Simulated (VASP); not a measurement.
**Energy of TiRh3 along an even scaling of the cell**

System: TiRh3 (4 atoms in the cell).
Method: Kohn-Sham DFT of a periodic cell, PBEsol, VASP PAW PBE potentials, recommended, no spin polarisation (VASP 6.6.1).

The 7 runs differ only in the geometry, by an even scaling of the cell at fixed fractional positions. The structure derives from an entry of the Crystallography Open Database.

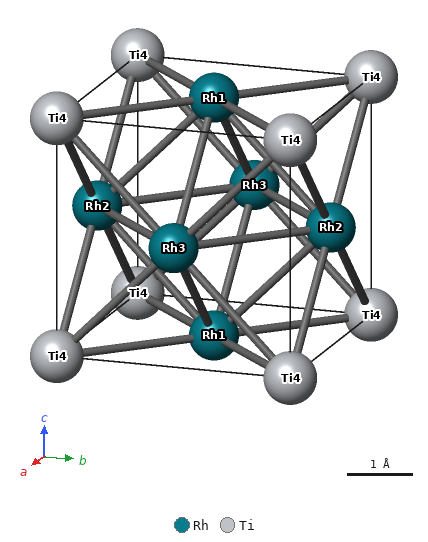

Figure 1. The structure of run 4 (ball-and-stick view of the cell of the calculation, seen slightly off an axis; atoms are numbered from 1 in the order of the input).

## INCAR of run 4
```
SYSTEM = TiRh3
PREC = Accurate
ENCUT = 520
EDIFF = 1E-7
ISMEAR = -1
SIGMA = 0.05
LREAL = .False.
LASPH = .True.
NELM = 60
ALGO = Normal
ISIF = 2
LWAVE = .False.
LCHARG = .False.
GGA = PS
NBANDS = 36
```

## KPOINTS of run 4
```
regular mesh
0
Gamma
  7 7 7
  0 0 0
```

## POSCAR of run 4
```
TiRh3
1.0
    3.8220000000      0.0000000000      0.0000000000
    0.0000000000      3.8220000000      0.0000000000
    0.0000000000      0.0000000000      3.8220000000
Rh Ti
3 1
Direct
    0.5000000000      0.5000000000      0.0000000000
    0.5000000000      0.0000000000      0.5000000000
    0.0000000000      0.5000000000      0.5000000000
    0.0000000000      0.0000000000      0.0000000000
```

Command:
```bash
cat potpaw_PBE.64/Rh_pv/POTCAR potpaw_PBE.64/Ti_sv/POTCAR > POTCAR
mpirun -np 1 vasp_std > vasp.out
```

Run 3 differs from it as follows:
```diff
-    3.8220000000      0.0000000000      0.0000000000
-    0.0000000000      3.8220000000      0.0000000000
-    0.0000000000      0.0000000000      3.8220000000
+    3.7963482204      0.0000000000      0.0000000000
+    0.0000000000      3.7963482204      0.0000000000
+    0.0000000000      0.0000000000      3.7963482204
```

## Results, with one run withheld

```tsv
run	volume per atom (Å³)	free energy per atom, from the lowest run given (meV)	pressure (GPa)
1	13.120	20.41	12.87
2	13.399	3.46	6.47
3	13.678	?	?
4	13.958	0.00	−4.29
5	14.237	11.27	−8.75
6	14.516	29.92	−12.75
7	14.795	55.13	−16.30
```

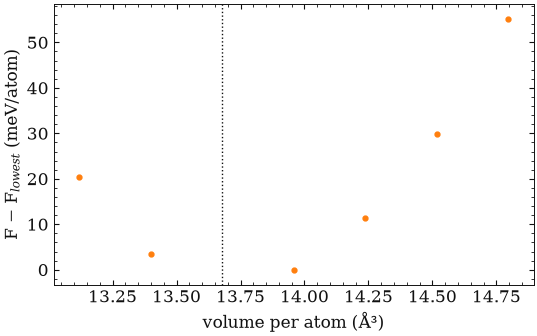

Figure 2. Free energy per atom of the runs given; the dotted line marks run 3.

What should run 3 give?

A cubic polynomial in V^(−2/3) (the Birch–Murnaghan form), fitted to the 6 runs given, misses them by under 0.01 meV per atom. With x = V^(−2/3) − 0.17229 Å⁻², it reads F = 0.69356 − 3503.7 x + 8.0687e+05 x² + 1.917e+06 x³ (meV per atom). At run 3 it gives −2.96 meV per atom, and the run itself gives −2.95. The slope of the fit gives a pressure −dF/dV of 0.90 GPa there, and the run prints 0.78 GPa. The two needn't agree exactly: the fit is approximate, and the printed stress carries an error of its own. The fit has its minimum at 13.725 Å³ per atom, where V d²F/dV² gives 259 GPa: the bulk modulus at this level, since symmetry fixes the shape and the positions.

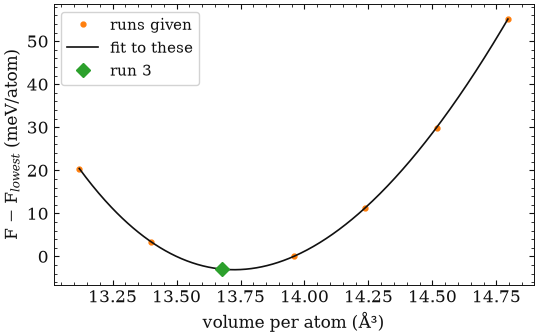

Figure 3. The fit and the withheld run.

## OSZICAR and lines of OUTCAR (run 3)
```
N       E                     dE             d eps       ncg     rms          rms(c)
DAV:   1     0.761362099139E+03    0.76136E+03   -0.32841E+04  1440   0.191E+03
DAV:   2     0.632521434486E+01   -0.75504E+03   -0.73672E+03  1472   0.593E+02
DAV:   3    -0.370251255221E+02   -0.43350E+02   -0.41112E+02  1868   0.140E+02
DAV:   4    -0.387413644802E+02   -0.17162E+01   -0.17021E+01  1820   0.241E+01
DAV:   5    -0.387748783128E+02   -0.33514E-01   -0.33501E-01  1732   0.334E+00    0.207E+01
DAV:   6    -0.357547969802E+02    0.30201E+01   -0.10663E+01  1824   0.268E+01    0.829E+00
DAV:   7    -0.361446976096E+02   -0.38990E+00   -0.80269E+00  1728   0.195E+01    0.700E+00
DAV:   8    -0.353145849462E+02    0.83011E+00   -0.17788E+00  1988   0.949E+00    0.184E+00
DAV:   9    -0.353306651961E+02   -0.16080E-01   -0.17879E-01  1900   0.231E+00    0.134E+00
DAV:  10    -0.353135706195E+02    0.17095E-01   -0.77726E-02  1764   0.194E+00    0.114E-01
DAV:  11    -0.353134072708E+02    0.16335E-03   -0.22082E-03  1660   0.371E-01    0.971E-02
DAV:  12    -0.353133216112E+02    0.85660E-04   -0.38034E-04  1888   0.133E-01    0.162E-02
DAV:  13    -0.353133208705E+02    0.74075E-06   -0.32436E-05  1700   0.446E-02    0.119E-02
DAV:  14    -0.353133211857E+02   -0.31523E-06   -0.37432E-06  1684   0.132E-02    0.294E-03
DAV:  15    -0.353133214449E+02   -0.25922E-06   -0.37484E-07  1624   0.431E-03    0.207E-03
DAV:  16    -0.353133214540E+02   -0.90640E-08   -0.10973E-07  1136   0.226E-03
   1 F= -.35313321E+02 E0= -.35297252E+02  d E =-.321399E-01
[... from OUTCAR:]
  free energy    TOTEN  =       -35.31332145 eV
  energy without entropy =      -35.28118160  energy(sigma->0) =      -35.29725153
 E-fermi :  11.3867     XC(G=0): -13.8957     alpha+bet :-19.2959
  free  energy   TOTEN  =       -35.3133214540 eV
  energy  without entropy=      -35.2811816015  energy(sigma->0) =      -35.29725153
```

Wall time of the runs with 4 atoms in the input: PBEsol single point, 23 s; PBEsol equation of state (5 runs), 22 to 31 s each. They ran on one MPI rank of Intel Xeon Platinum 8488C (Sapphire Rapids). Each time covers all that its run computed. The hosts were shared, so the times are rough.
